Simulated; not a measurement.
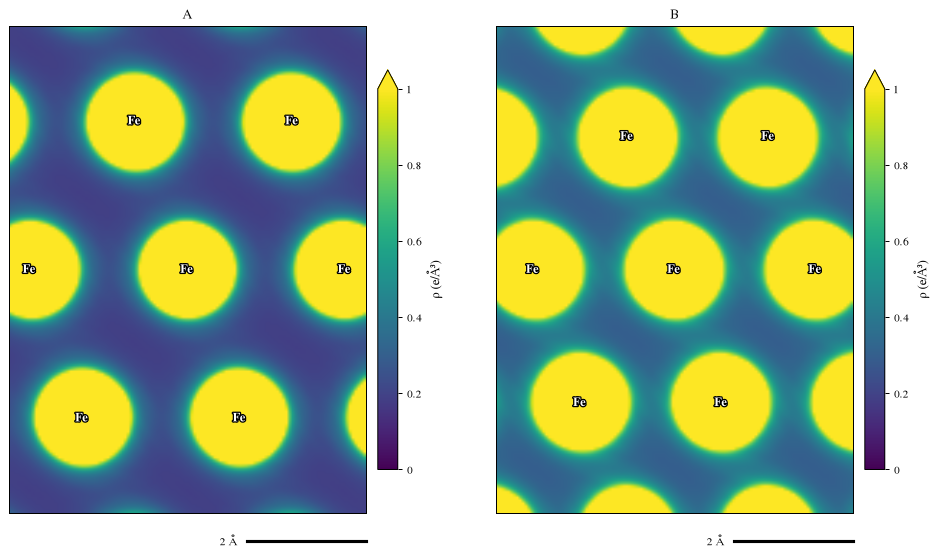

Fe. The valence electron density of two cells that differ in size, on the (010) plane of each (indices in the axes of the calculation cell), at one length scale and on one colour scale; one has 10.2 and the other 14.2 Å³ an atom.

These are results of DFT, r2SCAN, PAW with the program's default frozen-core files, scalar-relativistic, not measurements.

Core electrons are frozen (PAW), and the valence fields are smoothed inside the atomic spheres.

The larger cell:

```cif
data_structure
_symmetry_space_group_name_H-M 'P 1'
_symmetry_Int_Tables_number 1
_cell_length_a 2.6411
_cell_length_b 2.6411
_cell_length_c 2.6411
_cell_angle_alpha 109.471
_cell_angle_beta 109.471
_cell_angle_gamma 109.471
_cell_volume 14.18
loop_
_atom_site_label
_atom_site_type_symbol
_atom_site_fract_x
_atom_site_fract_y
_atom_site_fract_z
_atom_site_occupancy
Fe1 Fe 0.00000 0.00000 0.00000 1
```

The smaller cell: a = 2.368 Å, b = 2.368 Å, c = 2.368 Å, α = 109.47°, β = 109.47°, γ = 109.47°.

> Which is the denser cell? Describe the effect of the change.

Panel B is the smaller cell, by 28 % in volume. From the larger cell to the smaller, the shortest Fe–Fe contact goes from 2.64 to 2.37 Å, and the density at its midpoint from 0.25 to 0.42 e/Å³; the pressure goes from −21 to 27 GPa; the largest moment (Fe) goes from 3.0 to 2.4 μB.

Run times: of two timed runs behind this, the shorter needed 5.5 s of wall time and the longer 12 s, on one thread of Intel Xeon Platinum 8488C (Sapphire Rapids). Launch command: `dft run input.yaml --threads 1 --pin off --max-ram 3072MiB --backend cpu --events-out ev --progress --plain --runs-dir out`. The hosts were shared, so the times are rough. The program was a development build.
